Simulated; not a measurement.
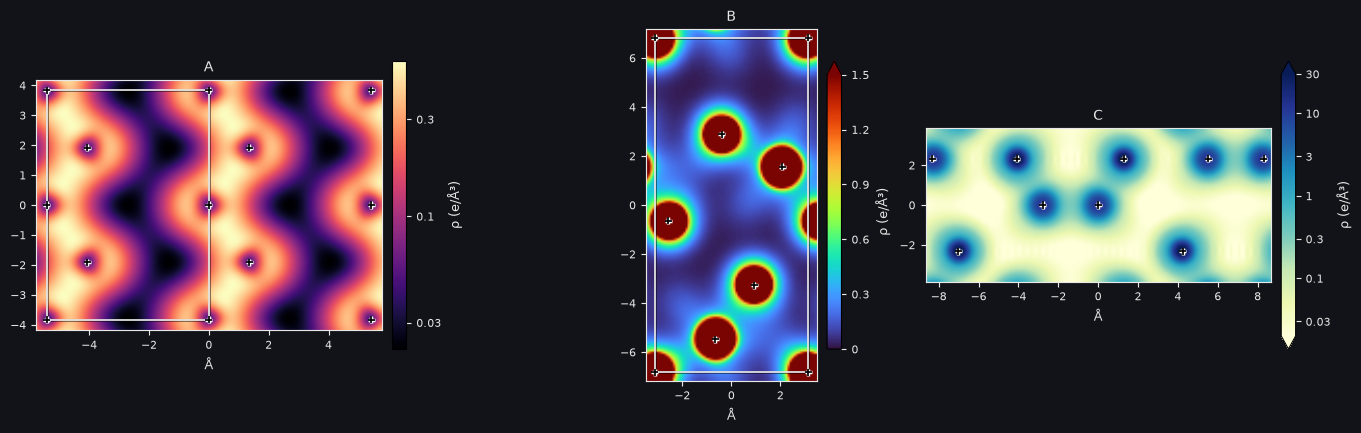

The valence pseudo-density of 3 systems, each on a plane through atoms (crosses mark nuclei in the plane).

All numbers below come from DFT PBE+D3(BJ), scalar-relativistic, plane waves, PAW.

System 1: Si, the (101) plane of the conventional cell. Space group Fd-3m.

```xyz
8
Lattice="5.4215 0.0000 0.0000 0.0000 5.4215 0.0000 0.0000 0.0000 5.4215" Properties=species:S:1:pos:R:3 pbc="T T T"
Si    1.3554    1.3554    1.3554
Si    4.0661    4.0661    1.3554
Si    4.0661    1.3554    4.0661
Si    1.3554    4.0661    4.0661
Si    0.0000    0.0000    0.0000
Si    2.7108    2.7108    0.0000
Si    2.7108    0.0000    2.7108
Si    0.0000    2.7108    2.7108
```

System 2: InSe, the (110) plane of the conventional cell. Space group P-6m2; a structure from a database of computed crystals, not necessarily the ambient phase.

```yaml
crystal:
  lattice:
    - [4.03560, 0.00000, 0.00000]
    - [-2.01780, 3.49493, 0.00000]
    - [0.00000, 0.00000, 16.62236]
  atoms:
    - { symbol: In, position: [0.00000, 0.00000, 0.58402] }
    - { symbol: In, position: [0.00000, 0.00000, 0.41598] }
    - { symbol: In, position: [0.33333, 0.66667, 0.91598] }
    - { symbol: In, position: [0.33333, 0.66667, 0.08402] }
    - { symbol: Se, position: [0.66667, 0.33333, 0.83866] }
    - { symbol: Se, position: [0.66667, 0.33333, 0.16134] }
    - { symbol: Se, position: [0.33333, 0.66667, 0.66126] }
    - { symbol: Se, position: [0.33333, 0.66667, 0.33874] }
```

System 3: Te$_{2}$W, the (100) plane of the conventional cell. Space group Pmn2₁.

```xyz
12
Lattice="3.4833 0.0000 0.0000 0.0000 6.2643 0.0000 0.0000 0.0000 13.6349" Properties=species:S:1:pos:R:3 pbc="T T T"
Te    1.7417    4.4401   12.2882
Te    0.0000    1.8242    5.4707
Te    0.0000    4.0206    9.0149
Te    1.7417    2.2437    2.1974
Te    1.7417    0.9076    8.3629
Te    0.0000    5.3567    1.5454
Te    0.0000    1.2676   11.6397
Te    1.7417    4.9967    4.8223
W     0.0000    2.8792    0.2108
W     1.7417    3.3850    7.0283
W     1.7417    0.6519   13.6259
W     0.0000    5.6123    6.8085
```

Question: Match each panel to its system.

Answer: Panel A is system 1, Si: the plane holds Si. Si–Si (2.35 Å): ρ is about 0.57 e/Å³ halfway. Panel B is system 3, Te$_{2}$W: the plane holds Te and W. Te–W (2.72 Å): ρ at the midpoint is about 0.45 e/Å³. Panel C is system 2, InSe: the plane holds In and Se. In–Se (2.66 Å): the density is about 0.39 e/Å³ at the midpoint.

Timing: 3 timed runs behind this (PBE+D3(BJ) cell relaxation; inputs of 2 to 12 atoms) took 2.2 s to 6.2 min of wall time each, on 2 to 8 threads of various Arm Neoverse and Intel Xeon processors. Launch command of the longest: `dft run input.yaml --threads 8 --pin off --max-ram 22528MiB --backend cpu --events-out ev --progress --plain --runs-dir out`. The hosts were shared with other jobs. The program was a development build.
